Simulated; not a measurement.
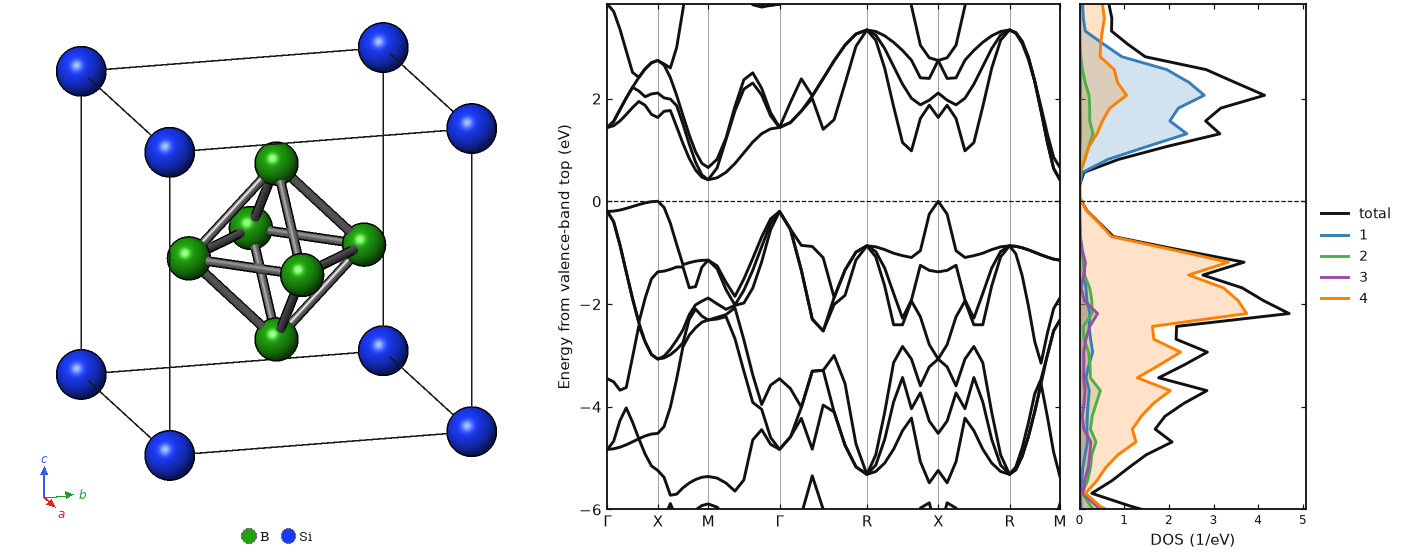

Band structure and density of states, beside the structure. Energies are counted from the top of the valence band. The path runs straight from each named point to the next. The partial curves are projected on Löwdin-orthogonalised atomic shells.

Calculation on SiB6, space group Pm-3m, 7 atoms in the cell.

Method: DFT with r2SCAN, PAW plane waves, no spin polarisation, 6×6×6 k mesh, 500 eV cutoff, Fermi-Dirac smearing of 0.1 eV.

The numbered curves are projections. Which is which? The candidates: B 2p, B 2s, Si 3p, Si 3s.

1 is Si 3p; 2 is B 2s; 3 is Si 3s; 4 is B 2p.

Read off the fundamental gap and say whether it is direct.

A semiconductor. The gap along this path is 0.42 eV and indirect, from the valence-band top at X to the conduction-band bottom at M; the smallest direct gap is 1.57 eV, at M.

The atoms aren't at rest in this cell (largest force 2.3 eV/Å), so the relaxed material can differ.

The run behind this (7 atoms in its input) needed 51 s (wall time) on one thread (processor not recorded). The program was a development build.
